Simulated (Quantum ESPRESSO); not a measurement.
## HfBe$_{2}$: 7 runs along one coordinate

System: HfBe$_{2}$ (P6/mmm, 3 atoms in the cell).
Method: Kohn-Sham DFT of a periodic cell, r2SCAN, SG15 PBE 1.2, no spin polarisation (Quantum ESPRESSO 7.5).

The 7 runs differ only in the geometry, by an even scaling of the cell at fixed fractional positions. The structure derives from a Materials Project entry.

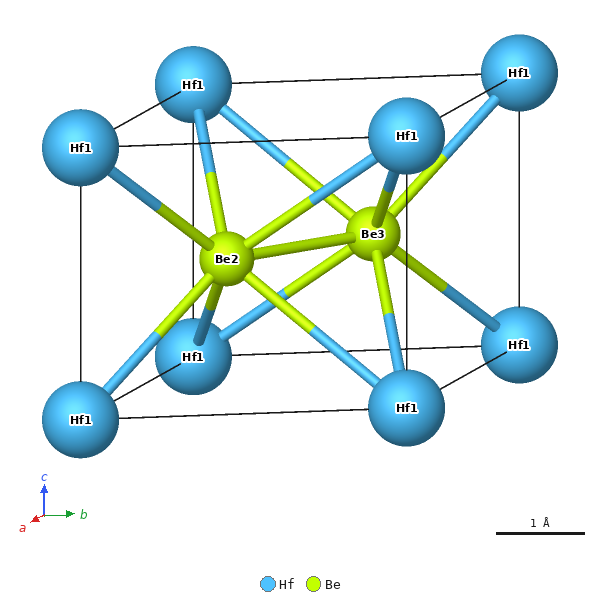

Figure 1. The structure of run 4 (ball-and-stick view of the cell of the calculation, seen slightly off an axis; atoms are numbered from 1 in the order of the input). An atom can appear more than once, as a periodic image.

### Input of run 4
```
&CONTROL
  calculation = 'scf'
  prefix = 'pwscf'
  outdir = './tmp'
  pseudo_dir = './pseudo'
  tstress = .true.
  disk_io = 'nowf'
/
&SYSTEM
  ibrav = 0
  nat = 3
  ntyp = 2
  ecutwfc = 70
  nbnd = 25
  input_dft = 'r2scan'
  occupations = 'smearing'
  smearing = 'fd'
  degauss = 0.00367493
  nosym = .true.
  nr1 = 48
  nr2 = 48
  nr3 = 36
/
&ELECTRONS
  conv_thr = 1d-08
  electron_maxstep = 120
  mixing_beta = 0.5
/
ATOMIC_SPECIES
Hf   178.4900 Hf_ONCV_PBE-1.2.upf
Be     9.0122 Be_ONCV_PBE-1.2.upf
CELL_PARAMETERS angstrom
   3.7795013321    0.0000000000    0.0000000000
  -1.8897506660    3.2731441672    0.0000000000
   0.0000000000    0.0000000000    3.1699582000
ATOMIC_POSITIONS crystal
Hf     0.0000000000    0.0000000000    0.0000000000
Be     0.6666666667    0.3333333333    0.5000000000
Be     0.3333333333    0.6666666667    0.5000000000
K_POINTS automatic
5 5 5 0 0 0
```

Command:
```bash
OMP_NUM_THREADS=1 mpirun -n 4 pw.x -nk 2 -in pw.in > pw.out
```

Lattice vectors (Å) and fractional positions of run 4:
```
   3.779501    0.000000    0.000000
  -1.889751    3.273144    0.000000
   0.000000    0.000000    3.169958
Hf  0.000000  0.000000  0.000000
Be  0.666667  0.333333  0.500000
Be  0.333333  0.666667  0.500000
```

Run 6 differs from it as follows:
```diff
-   3.7795013321    0.0000000000    0.0000000000
-  -1.8897506660    3.2731441672    0.0000000000
-   0.0000000000    0.0000000000    3.1699582000
+   3.8292373164    0.0000000000    0.0000000000
+  -1.9146186581    3.3162167931    0.0000000000
+   0.0000000000    0.0000000000    3.2116729600
```

### Results, with one run withheld

```tsv
run	volume per atom (Å³)	free energy per atom, from the lowest run given (meV)	pressure (GPa)
1	12.287	5.46	4.63
2	12.549	0.31	1.54
3	12.810	0.00	−1.29
4	13.072	4.09	−3.86
5	13.333	12.16	−6.18
6	13.595	?	?
7	13.856	38.89	−10.23
```

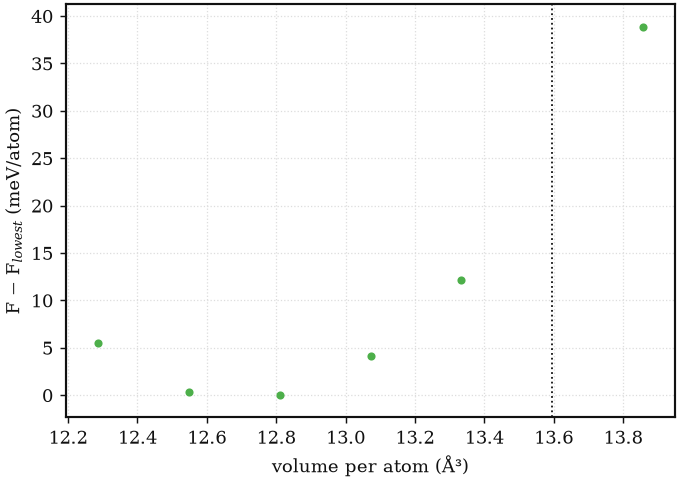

Figure 2. Free energy per atom of the runs given; the dotted line marks run 6.

What should run 6 give?

A cubic polynomial in V^(−2/3) (the Birch–Murnaghan form), fitted to the 6 runs given, misses them by under 0.01 meV per atom. With x = V^(−2/3) − 0.18117 Å⁻², it reads F = 1.9654 − 1860.1 x + 3.623e+05 x² − 3.6712e+05 x³ (meV per atom). At run 6 it gives 23.90 meV per atom, and the run itself gives 23.87. The slope of the fit gives a pressure −dF/dV of −8.23 GPa there, and the run prints −8.31 GPa. The two needn't agree exactly: the fit is approximate, and the printed stress carries an error of its own. The fit has its minimum at 12.696 Å³ per atom, where V d²F/dV² gives 136 GPa. Cell shape and fractional positions are held, so this is the stiffness under even scaling; the relaxed bulk modulus wasn't computed.

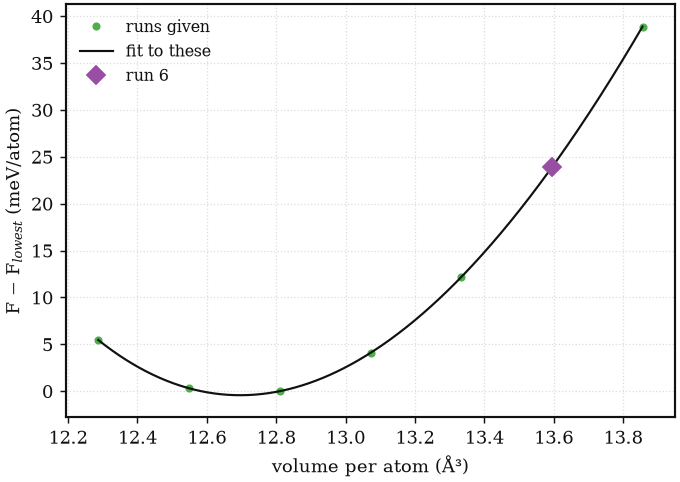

Figure 3. The fit and the withheld run.

### Some lines of the output (run 6)
```
[...]
     total energy              =    -499.42227200 Ry
     total energy              =    -499.46115077 Ry
     total energy              =    -499.48824863 Ry
     total energy              =    -499.48878126 Ry
     total energy              =    -499.48881083 Ry
     total energy              =    -499.48881604 Ry
     total energy              =    -499.48881590 Ry
     total energy              =    -499.48881629 Ry
     total energy              =    -499.48881630 Ry
     the Fermi energy is    15.2189 ev
!    total energy              =    -499.48881630 Ry
     The total energy is F=E-TS. E is the sum of the following terms:
     Computing stress (Cartesian axis) and pressure
          total   stress  (Ry/bohr**3)                   (kbar)     P=      -83.05
```

Notes: Further notes kept with the run: potentials made for another functional. Points of doubt noted for this run: coarse mesh; potentials made for another functional. Spin–orbit coupling is left out, which matters for Hf.

Run times: 7 timed runs behind this (r2SCAN single point; inputs of 3 atoms) needed 78 s to 1.9 min of wall time each (median 84 s), on 4 MPI ranks of AMD EPYC 7R43 (Zen 3). The hosts were shared, so the times are rough.
